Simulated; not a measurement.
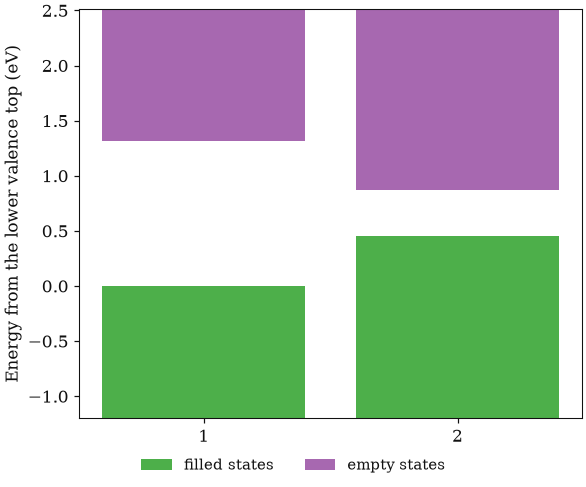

Band line-up at the interface of GaAs(110) with a film of AlAs(110) strained to its plane (in-plane strains −0.3 and −0.3 %); bulk band edges are aligned through the mean electrostatic potential of the relaxed stack. Level of theory: DFT PBEsol, scalar-relativistic, plane waves, PAW.

### Which column is which crystal?

2 is GaAs and 1 is AlAs. The gap of GaAs is 0.42 eV and that of the strained AlAs 1.31 eV.

### What are the offsets and the type of line-up?

Going from GaAs to AlAs, the valence top moves by −0.45 eV and the conduction bottom by 0.44 eV. The line-up is type I (straddling): both edges of GaAs lie inside the gap of AlAs, so electrons and holes both collect in GaAs.

Semilocal gaps are too small, which bears most on the conduction side.
